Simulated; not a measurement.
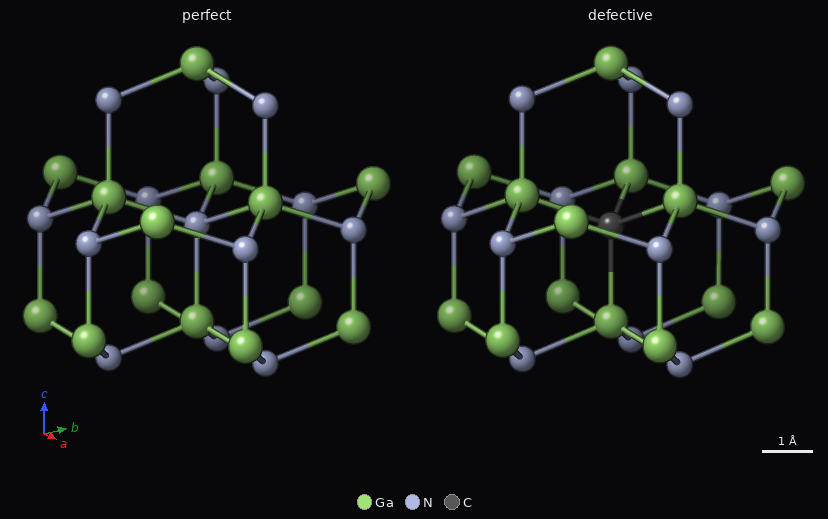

Left: perfect GaN. Right: the same region with one point defect, after relaxing the atoms in a supercell of 36 sites. Style: ball-and-stick. Shown: the atoms within 3.8 Å of one point, slightly off an axis.

Theory: DFT PBE, scalar-relativistic, plane waves, PAW. Set-up: plane-wave cutoff 420 eV; k-point mesh 2 × 2 × 2; occupations gaussian; smearing width 0.01 eV; mesh shifted by (0.5, 0.5, 0.5); no spin polarisation. The cell is small and the k-mesh coarse, so the numbers are rough. A uniform background neutralises the charged cell. The axes drawn are those of the host's conventional cell.

Q: What kind of defect was made?

A: A nitrogen atom is replaced by carbon.

The charge state of the cell is +1.

Q: What does the relaxation do around it?

A: In the host the N atom has 4 Ga at 1.97 to 1.98 Å; the C atom ends with 4 Ga at 1.96 to 2.00 Å. Of the host's atoms, a gallium atom moves furthest from its site, by 0.04 Å.

Wall times with 36 atoms in the input, where recorded: PBE single point, 6.8 s on 4 threads of Intel Xeon 6975P-C (Granite Rapids); PBE relaxation, 80 s on 4 threads of virtual AMD Turin (Zen 5). The times give a sense of scale, and aren't a controlled comparison. The machines were shared with other jobs. The program was a development build.
